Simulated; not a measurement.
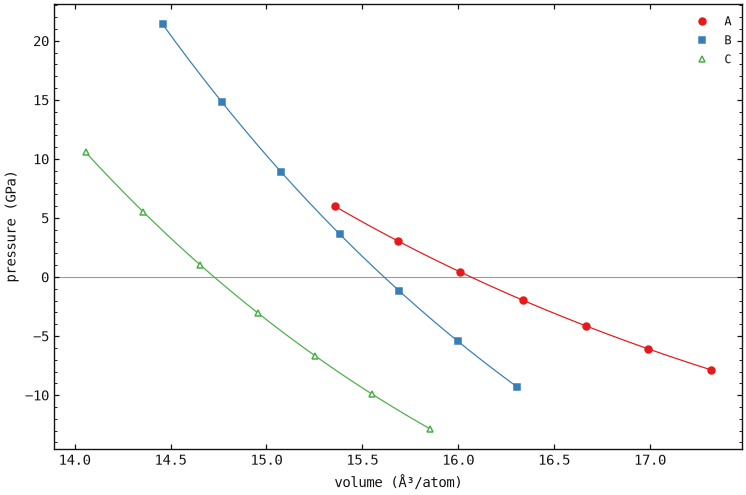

Plotted: pressure against volume, with one curve for each compound, for NbRh, TiAl and TiRh (all in space group P4/mmm (No. 123)). The labels are replaced by letters.

How it was computed, with an electronic-structure code: plane-wave DFT, no spin polarisation; energies at scaled volumes of the given cell, shape and fractions fixed, counted from the fit's minimum, third-order Birch-Murnaghan fit. Level: r2SCAN.

```csv
setting,value
occupations,Fermi–Dirac
smearing width,0.05 eV
potentials,built-in PAW
wave cutoff,500 eV
density cutoff,2000 eV
```

### Which letter stands for which compound?

A: TiAl; B: NbRh; C: TiRh.

Caveats: the atomic fractions, and in a volume scan the shape, are frozen while scaling, which makes layered, chain and framework solids too stiff.

Cost: 3 timed runs behind this (r2SCAN equation of state; inputs of 2 atoms) took 16 to 22 s of wall time each, on 2 threads of various Arm Neoverse and Intel Xeon processors. The hosts were shared with other jobs. The program was a development build.
